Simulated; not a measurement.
# Geometry relaxation, with input and output: Sn$_{4}$HO (part 1 of 3)

- system: Sn$_{4}$HO (slab, 6 atoms in the cell)
- method: DFT PBEsol, scalar-relativistic, plane waves, PAW, no spin polarisation

The structure derives from an entry of the Crystallography Open Database. The input holds or restrains some coordinates. It belongs to a series of runs on one base structure; here: OH put at a top Sn site.

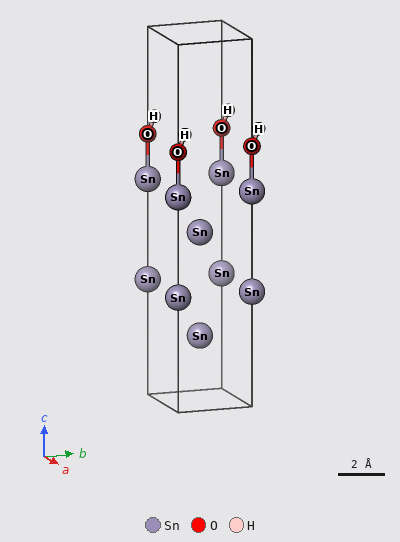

The input geometry (ball-and-stick view of the cell of the calculation, with the vacuum cut short, seen slightly off an axis). An atom can appear more than once, as a periodic image.

## The input
```yaml
crystal:
  lattice:
    - [3.4135078666, 0.0, 0.0]
    - [0.3483379104, 3.3956879502, 0.0]
    - [0.0, 0.0, 26.7417357796]
  atoms:
    - { symbol: Sn, position: [0.5, 0.5, 0.3178552084] }
    - { symbol: Sn, position: [0.0, 0.0, 0.4033861283] }
    - { symbol: Sn, position: [0.5, 0.5, 0.494334095] }
    - { symbol: Sn, position: [0.0, 0.0, 0.5748435398] }
    - { symbol: O, position: [0.0, 0.0, 0.6518766845] }
    - { symbol: H, position: [0.1024381372, 0.0474015781, 0.6847840472] }
basis:
  ecutwfc: 420
kpoints:
  mp_grid: { grid: [9, 9, 1] }
hamiltonian:
  xc: pbesol
scf:
  occupations: { method: gaussian, width: 0.1 }
output:
  forces: true
  eigenvalues: true
  write_density: true
  write_potential: true
  elf: true
  volumetric_format: npy
relax:
  adjacent_minimum: "off"
  f_tol: 0.03
  max_steps: 70
  constraints: [{ sites: [0, 1] }]
efield:
  axis: 3
  dipole_correction: true
  ramp_width: 0.04
```

Run on 2 threads of Arm Neoverse V2, 24 GiB of memory available, shared host.

Launch command:
```bash
dft run input.yaml --threads 2 --pin off --max-ram 5120MiB --backend cpu --events-out ev --progress --plain --runs-dir out
```

## Log
```
Engine: dft, aarch64-unknown-linux-gnu
Pseudopotentials: kind: paw
Pseudopotential: Sn, paw, valence charge 14, recommended cutoff 420 eV (normal), Sn.paw
Pseudopotential: O, paw, valence charge 6, recommended cutoff 420 eV (normal), O.paw
Pseudopotential: H, paw, valence charge 1, recommended cutoff 420 eV (normal), H.paw
Functional definition: PBEsol
  exchange = pbesol_x
  correlation = pbesol_c
Crystal: 6 atoms, lattice volume = 309.969 Å³
Basis set: ecut = 420 eV, 6107 PW (Γ), exchange–correlation on 48×48×360 points (8 copies of the dense FFT grid, shifted against one another)
Bands: 38, of which v1, the nominal top of the filled ones, is band 32 counted from 1 (31 counted from 0)
Symmetry: 1 space group operations
Space group: P1 (ITA 1), of the structure as read, at distance tolerance 6.8e-5 Å
k-points: 41 of 81 (time reversal used)
Non-local potential: Sn, projectors of the file, l = 0: 2, l = 1: 2, l = 2: 2, l = 3: 2
Non-local potential: O, projectors of the file, l = 0: 2, l = 1: 2, l = 2: 1
Non-local potential: H, projectors of the file, l = 0: 2, l = 1: 1
PAW form: soft (Blöchl's): semilocal exchange-correlation on the pseudo side does not see the compensation charge
PAW frozen core: Sn, regenerated for the run's functional, and the local potential with it (the file was generated under x = pbe(κ = 0.804, μ = 0.2195149727645171), c = pbe(β = 0.06672455060314922))
PAW frozen core: O, regenerated for the run's functional, and the local potential with it (the file was generated under x = pbe(κ = 0.804, μ = 0.2195149727645171), c = pbe(β = 0.06672455060314922))
PAW one-centre angular grid: Sn, 590 points (default); XC on 64 Gauss nodes
PAW one-centre angular grid: O, 110 points (default); XC on 64 Gauss nodes
PAW one-centre angular grid: H, 110 points (default); XC on 64 Gauss nodes
Initial density: superposition of atomic densities (neutral atoms: chi_scale 0, normalization atom), corrected by the library's trained network
Initial wavefunctions: pseudopotential atomic-orbital guess
Functional: x = pbesol(κ = 0.804, μ = 0.12345679012345678), c = pbesol(β = 0.046)
SCF iter   1: F=—  HF=-24373.970185 eV  |F-HF|=—  |Δ(HF+E_count)|=         —  Δρ=3.88e-3  dr2=4.87e-2  ethr=1.77e-3  p=-0.013 e·Å  D=-7.46e-3 V/Å  ΔV_dip=0.20 eV  dr2_dipole=2.03e-3  V_vac-E_F(+/−)=4.38/4.18 eV  ⟨swp⟩=8.4  Hψ=7013  notcnv=0
efield: sawtooth ramp at fractional position 0.9813 (placed from the atoms, in the widest stretch of the axis that holds none; the zero of the levels goes with the place), width 0.0400; the density the first Hamiltonian is built on has a dipole p = -0.013 e·Å; the dipole correction subtracts the counter field D = -7.46e-3 V/Å, which shifts the + side's vacuum level by +0.20 eV against the − side's; the planar-averaged density in the ramp window peaks in size at 8.4e-6 e/Å³
preconditioner: auto → LDOS  [metal: Δε(μ)=0.063 eV  Ē_g=18.008 eV  σ=0.100 eV  W_gap=0.32  n_scr=52 (ndim 8)  ℏωp=16.7 eV  f_vac=0.550  D(μ)=1.11/eV (n_scr^D=6)  β→1.0]
SCF iter   2: F=—  HF=-24373.981551 eV  |F-HF|=—  |Δ(HF+E_count)|=   1.14e-2  Δρ=5.50e-3  dr2=1.03e-1  ethr=7.72e-5  p=-0.018 e·Å  D=-1.04e-2 V/Å  ΔV_dip=0.28 eV  dr2_dipole=5.44e-3  V_vac-E_F(+/−)=4.43/4.16 eV  ⟨swp⟩=2.9  Hψ=3695  notcnv=0  defer=55
SCF iter   3: F=—  HF=-24373.961623 eV  |F-HF|=—  |Δ(HF+E_count)|=   1.99e-2  Δρ=1.40e-3  dr2=7.30e-3  ethr=7.72e-5  p=-0.023 e·Å  D=-1.36e-2 V/Å  ΔV_dip=0.36 eV  dr2_dipole=3.29e-4  V_vac-E_F(+/−)=4.50/4.13 eV  ⟨swp⟩=2.3  Hψ=2111  notcnv=0  defer=55
SCF iter   4: F=—  HF=-24373.960515 eV  |F-HF|=—  |Δ(HF+E_count)|=   1.11e-3  Δρ=1.54e-4  dr2=2.05e-4  ethr=1.16e-5  p=-0.023 e·Å  D=-1.32e-2 V/Å  ΔV_dip=0.35 eV  dr2_dipole=3.40e-5  V_vac-E_F(+/−)=4.48/4.13 eV  ⟨swp⟩=2.0  Hψ=2267  notcnv=0  defer=32
iter 5 did not close the SCF: its close was put off for the readings that it lacked (scf_convergence_deferred on its scf_iter line)
SCF iter   5: F=-24373.960467 eV  HF=-24373.960475 eV  |F-HF|=8.00e-6  |Δ(HF+E_count)|=   4.06e-5  Δρ=4.33e-5  dr2=1.17e-5  ethr=3.25e-7  p=-0.023 e·Å  D=-1.36e-2 V/Å  ΔV_dip=0.36 eV  dr2_dipole=2.10e-6  V_vac-E_F(+/−)=4.49/4.13 eV  ⟨swp⟩=2.2  Hψ=2753  notcnv=0  defer=32
SCF iter   6: F=-24373.960476 eV  HF=-24373.960476 eV  |F-HF|=2.39e-7  |Δ(HF+E_count)|=   1.55e-6  Δρ=1.24e-5  dr2=1.18e-6  ethr=1.85e-8  p=-0.023 e·Å  D=-1.35e-2 V/Å  ΔV_dip=0.36 eV  dr2_dipole=6.10e-8  V_vac-E_F(+/−)=4.49/4.13 eV  ⟨swp⟩=17.7  Hψ=15555  notcnv=0
SCF 1 converged in 6 iterations: F = -24373.960476 eV  dr2 = 1.18e-6
  greatest PAW one-centre occupation: 0.992 electrons in one spin orbital (limit 2), on the Sn atom at site 3 (counted from 0), in its partial waves of l = 2
relax step   1: F+E_penalty+E_count = -24373.96047593 eV  Δ(F+E_penalty+E_count) = +0.000e0 eV  max|allowed force component| = 2.150e0 eV/Å  Δτ_max = 0.0000 Å  (6 SCF iters, dr2 threshold 2.25e-5 eV, accepted)
Initial density: handed on by an earlier stage of this run
Initial wavefunctions: those handed on with the density
iter 1 solved again at ethr=8.24e-4 eV; its pass at ethr=3.10e-3 eV (dr2=5.19e-1 eV) is discarded
SCF iter   1: F=—  HF=-24374.290649 eV  |F-HF|=—  |Δ(HF+E_count)|=         —  Δρ=8.55e-3  dr2=5.10e-1  ethr=8.24e-4  p=-0.023 e·Å  D=-1.35e-2 V/Å  ΔV_dip=0.36 eV  dr2_dipole=1.52e-1  V_vac-E_F(+/−)=4.39/4.03 eV  ⟨swp⟩=1.1  Hψ=7288  notcnv=0  defer=52
efield: sawtooth ramp at fractional position 0.9813 (handed on by an earlier solve), width 0.0400; the density the first Hamiltonian is built on has a dipole p = -0.023 e·Å; the dipole correction subtracts the counter field D = -1.35e-2 V/Å, which shifts the + side's vacuum level by +0.36 eV against the − side's; the planar-averaged density in the ramp window peaks in size at 1.7e-6 e/Å³
preconditioner: auto → LDOS  [metal: Δε(μ)=0.039 eV  Ē_g=18.082 eV  σ=0.100 eV  W_gap=0.21  n_scr=52 (ndim 8)  ℏωp=16.7 eV  f_vac=0.545  D(μ)=2.01/eV (n_scr^D=8)  β→1.0]
SCF iter   2: F=—  HF=-24374.249621 eV  |F-HF|=—  |Δ(HF+E_count)|=   4.10e-2  Δρ=3.39e-3  dr2=1.04e-1  ethr=8.09e-4  p=-0.005 e·Å  D=-2.67e-3 V/Å  ΔV_dip=0.07 eV  dr2_dipole=1.43e-2  V_vac-E_F(+/−)=4.14/4.07 eV  ⟨swp⟩=3.1  Hψ=3198  notcnv=0  defer=52
SCF iter   3: F=—  HF=-24374.233181 eV  |F-HF|=—  |Δ(HF+E_count)|=   1.64e-2  Δρ=1.24e-3  dr2=5.72e-3  ethr=1.65e-4  p=-0.002 e·Å  D=-1.31e-3 V/Å  ΔV_dip=0.03 eV  dr2_dipole=7.71e-5  V_vac-E_F(+/−)=4.11/4.07 eV  ⟨swp⟩=2.4  Hψ=3386  notcnv=0  defer=56
SCF iter   4: F=—  HF=-24374.231159 eV  |F-HF|=—  |Δ(HF+E_count)|=   2.02e-3  Δρ=3.25e-4  dr2=4.10e-4  ethr=9.07e-6  p=-0.003 e·Å  D=-1.63e-3 V/Å  ΔV_dip=0.04 eV  dr2_dipole=3.93e-5  V_vac-E_F(+/−)=4.12/4.07 eV  ⟨swp⟩=2.9  Hψ=2855  notcnv=0  defer=56
SCF iter   5: F=—  HF=-24374.231132 eV  |F-HF|=—  |Δ(HF+E_count)|=   2.73e-5  Δρ=1.20e-4  dr2=4.04e-5  ethr=1.59e-7  p=-0.004 e·Å  D=-2.15e-3 V/Å  ΔV_dip=0.06 eV  dr2_dipole=3.88e-8  V_vac-E_F(+/−)=4.13/4.07 eV  ⟨swp⟩=19.5  Hψ=17061  notcnv=0
SCF iter   6: F=-24374.231130 eV  HF=-24374.231129 eV  |F-HF|=1.05e-6  |Δ(HF+E_count)|=   3.48e-6  Δρ=1.92e-5  dr2=1.64e-6  ethr=6.41e-8  p=-0.003 e·Å  D=-1.96e-3 V/Å  ΔV_dip=0.05 eV  dr2_dipole=2.48e-7  V_vac-E_F(+/−)=4.13/4.07 eV  ⟨swp⟩=16.0  Hψ=16921  notcnv=0
SCF 2 converged in 6 iterations: F = -24374.231130 eV  dr2 = 1.64e-6
relax step   2: F+E_penalty+E_count = -24374.23112976 eV  Δ(F+E_penalty+E_count) = -2.707e-1 eV  max|allowed force component| = 1.813e0 eV/Å  Δτ_max = 0.1932 Å  (6 SCF iters, dr2 threshold 1.00e-4 eV, accepted)
iter 1 solved again at ethr=1.52e-4 eV; its pass at ethr=3.10e-3 eV (dr2=9.56e-2 eV) is discarded
SCF iter   1: F=—  HF=-24374.351189 eV  |F-HF|=—  |Δ(HF+E_count)|=         —  Δρ=6.56e-3  dr2=9.81e-2  ethr=1.52e-4  p=-0.003 e·Å  D=-1.96e-3 V/Å  ΔV_dip=0.05 eV  dr2_dipole=2.66e-3  V_vac-E_F(+/−)=4.10/4.04 eV  ⟨swp⟩=1.9  Hψ=6074  notcnv=0  defer=30
efield: sawtooth ramp at fractional position 0.9813 (handed on by an earlier solve), width 0.0400; the density the first Hamiltonian is built on has a dipole p = -0.003 e·Å; the dipole correction subtracts the counter field D = -1.96e-3 V/Å, which shifts the + side's vacuum level by +0.05 eV against the − side's; the planar-averaged density in the ramp window peaks in size at 7.5e-7 e/Å³
preconditioner: auto → LDOS  [metal: Δε(μ)=0.015 eV  Ē_g=18.092 eV  σ=0.100 eV  W_gap=0.08  n_scr=52 (ndim 8)  ℏωp=16.7 eV  f_vac=0.546  D(μ)=2.31/eV (n_scr^D=8)  β→1.0]
SCF iter   2: F=—  HF=-24374.350039 eV  |F-HF|=—  |Δ(HF+E_count)|=   1.15e-3  Δρ=2.59e-3  dr2=2.36e-2  ethr=1.52e-4  p=-0.051 e·Å  D=-2.97e-2 V/Å  ΔV_dip=0.79 eV  dr2_dipole=3.71e-6  V_vac-E_F(+/−)=4.85/4.06 eV  ⟨swp⟩=2.9  Hψ=3071  notcnv=0  defer=30
SCF iter   3: F=—  HF=-24374.343555 eV  |F-HF|=—  |Δ(HF+E_count)|=   6.48e-3  Δρ=6.58e-4  dr2=1.37e-3  ethr=3.75e-5  p=-0.033 e·Å  D=-1.95e-2 V/Å  ΔV_dip=0.52 eV  dr2_dipole=5.56e-5  V_vac-E_F(+/−)=4.58/4.06 eV  ⟨swp⟩=2.8  Hψ=2944  notcnv=0  defer=38
SCF iter   4: F=—  HF=-24374.343119 eV  |F-HF|=—  |Δ(HF+E_count)|=   4.35e-4  Δρ=1.02e-4  dr2=3.91e-5  ethr=2.17e-6  p=-0.037 e·Å  D=-2.19e-2 V/Å  ΔV_dip=0.58 eV  dr2_dipole=4.84e-6  V_vac-E_F(+/−)=4.64/4.06 eV  ⟨swp⟩=2.2  Hψ=2835  notcnv=0  defer=47
SCF iter   5: F=-24374.343119 eV  HF=-24374.343119 eV  |F-HF|=6.44e-7  |Δ(HF+E_count)|=   6.52e-7  Δρ=2.48e-5  dr2=1.66e-6  ethr=6.21e-8  p=-0.038 e·Å  D=-2.22e-2 V/Å  ΔV_dip=0.59 eV  dr2_dipole=1.51e-8  V_vac-E_F(+/−)=4.65/4.06 eV  ⟨swp⟩=20.2  Hψ=17567  notcnv=0
SCF 3 converged in 5 iterations: F = -24374.343119 eV  dr2 = 1.66e-6
relax step   3: F+E_penalty+E_count = -24374.34311922 eV  Δ(F+E_penalty+E_count) = -1.120e-1 eV  max|allowed force component| = 2.098e0 eV/Å  Δτ_max = 0.1905 Å  (5 SCF iters, dr2 threshold 1.00e-4 eV, accepted)
SCF iter   1: F=—  HF=-24374.404897 eV  |F-HF|=—  |Δ(HF+E_count)|=         —  Δρ=5.33e-3  dr2=4.00e-2  ethr=1.26e-3  p=-0.038 e·Å  D=-2.22e-2 V/Å  ΔV_dip=0.59 eV  dr2_dipole=3.79e-3  V_vac-E_F(+/−)=4.65/4.06 eV  ⟨swp⟩=4.0  Hψ=4939  notcnv=0  defer=52
efield: sawtooth ramp at fractional position 0.9813 (handed on by an earlier solve), width 0.0400; the density the first Hamiltonian is built on has a dipole p = -0.038 e·Å; the dipole correction subtracts the counter field D = -2.22e-2 V/Å, which shifts the + side's vacuum level by +0.59 eV against the − side's; the planar-averaged density in the ramp window peaks in size at 1.6e-6 e/Å³
preconditioner: auto → LDOS  [metal: Δε(μ)=0.028 eV  Ē_g=18.100 eV  σ=0.100 eV  W_gap=0.16  n_scr=52 (ndim 8)  ℏωp=16.7 eV  f_vac=0.547  D(μ)=1.97/eV (n_scr^D=8)  β→1.0]
SCF iter   2: F=—  HF=-24374.415101 eV  |F-HF|=—  |Δ(HF+E_count)|=   1.02e-2  Δρ=1.93e-3  dr2=1.02e-2  ethr=6.35e-5  p=-0.090 e·Å  D=-5.23e-2 V/Å  ΔV_dip=1.40 eV  dr2_dipole=1.43e-4  V_vac-E_F(+/−)=5.45/4.06 eV  ⟨swp⟩=2.9  Hψ=2478  notcnv=0  defer=56
SCF iter   3: F=—  HF=-24374.412013 eV  |F-HF|=—  |Δ(HF+E_count)|=   3.09e-3  Δρ=7.68e-4  dr2=1.45e-3  ethr=1.62e-5  p=-0.075 e·Å  D=-4.38e-2 V/Å  ΔV_dip=1.17 eV  dr2_dipole=5.43e-5  V_vac-E_F(+/−)=5.23/4.06 eV  ⟨swp⟩=3.0  Hψ=2225  notcnv=0  defer=56
SCF iter   4: F=—  HF=-24374.411629 eV  |F-HF|=—  |Δ(HF+E_count)|=   3.84e-4  Δρ=1.30e-4  dr2=6.31e-5  ethr=2.30e-6  p=-0.079 e·Å  D=-4.62e-2 V/Å  ΔV_dip=1.23 eV  dr2_dipole=1.87e-6  V_vac-E_F(+/−)=5.29/4.05 eV  ⟨swp⟩=2.1  Hψ=2013  notcnv=0  defer=56
SCF iter   5: F=-24374.411607 eV  HF=-24374.411608 eV  |F-HF|=6.35e-7  |Δ(HF+E_count)|=   2.17e-5  Δρ=2.39e-5  dr2=1.54e-6  ethr=1.00e-7  p=-0.080 e·Å  D=-4.67e-2 V/Å  ΔV_dip=1.25 eV  dr2_dipole=1.89e-7  V_vac-E_F(+/−)=5.30/4.05 eV  ⟨swp⟩=20.6  Hψ=17913  notcnv=0
SCF 4 converged in 5 iterations: F = -24374.411607 eV  dr2 = 1.54e-6
relax step   4: F+E_penalty+E_count = -24374.41160706 eV  Δ(F+E_penalty+E_count) = -6.849e-2 eV  max|allowed force component| = 1.213e0 eV/Å  Δτ_max = 0.1926 Å  (5 SCF iters, dr2 threshold 1.00e-4 eV, accepted)
```

Timing: the PBEsol relaxation behind this (6 atoms in its input) needed 3 min of wall time on 2 threads of Arm Neoverse V2. The machine was shared, so the time is rough. The program was a development build.
